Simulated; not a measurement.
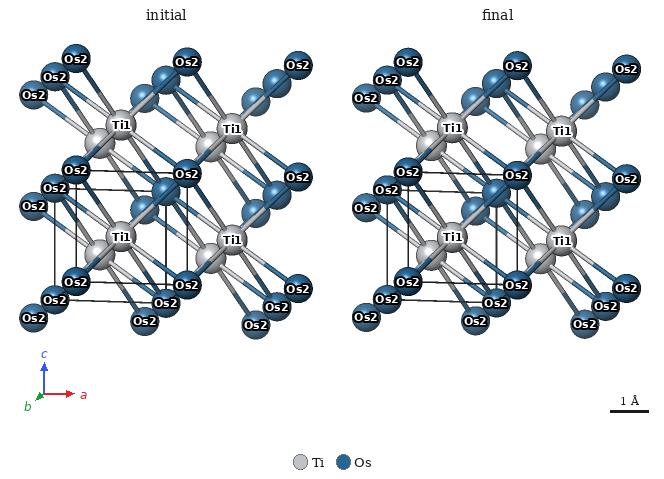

The structure of a crystal of TiOs (set up in Pm-3m) before (left) and after (right) a relaxation, at one scale.

A ball-and-stick model of the cell of the calculation, repeated 2 × 2 × 2 with one cell outlined, seen from a free direction.

Case: relaxed at 25 GPa.

All numbers below come from an electronic-structure code, DFT PBEsol, scalar-relativistic, plane waves, PAW. Set-up: plane-wave cutoff 420 eV; k-point mesh 14 × 14 × 14; occupations fermi dirac; smearing width 0.15 eV; target pressure 25 GPa; no spin polarisation; cell and atoms relaxed; force threshold 0.001 eV/Å; at most 60 steps.

**Describe what moved and what it gained.**

The atoms keep their places relative to the cell (all moves are under 0.005 Å). The volume changes by −5.0 %, with a = b = c 3.033 → 2.982 Å (−1.7 %). Some distances before and after: Ti1–Ti1 3.033 → 2.982 Å, Ti1–Os2 2.627 → 2.582 Å. The space group stays Pm-3m (No. 221). Over 4 accepted moves (7 points after the start) the energy rises by 0.140 eV per cell of the calculation. With the target pressure of 25 GPa, the enthalpy E + pV changes by −76.7 meV per cell of the calculation. All forces vanish by symmetry, so only the cell relaxes. Pressure: 8.01 GPa at the start and 25.00 GPa at the end. The line search rejected the trial step at point 1 of the run, counted from 0. At 2 points the geometry stayed and the basis and grid were re-selected for the new cell (energy shift of 0.5 meV per cell of the calculation at most each time).

The PBEsol cell relaxation behind this (2 atoms in its input) took 15 s (wall time) on one thread of Intel Xeon 6975P-C (Granite Rapids), with a peak memory of 0.41 GiB. Launch command: `dft run input.yaml --threads 1 --pin off --max-ram 3072MiB --backend cpu --events-out ev --progress --plain --runs-dir out`. The host was shared, and the program was a development build.
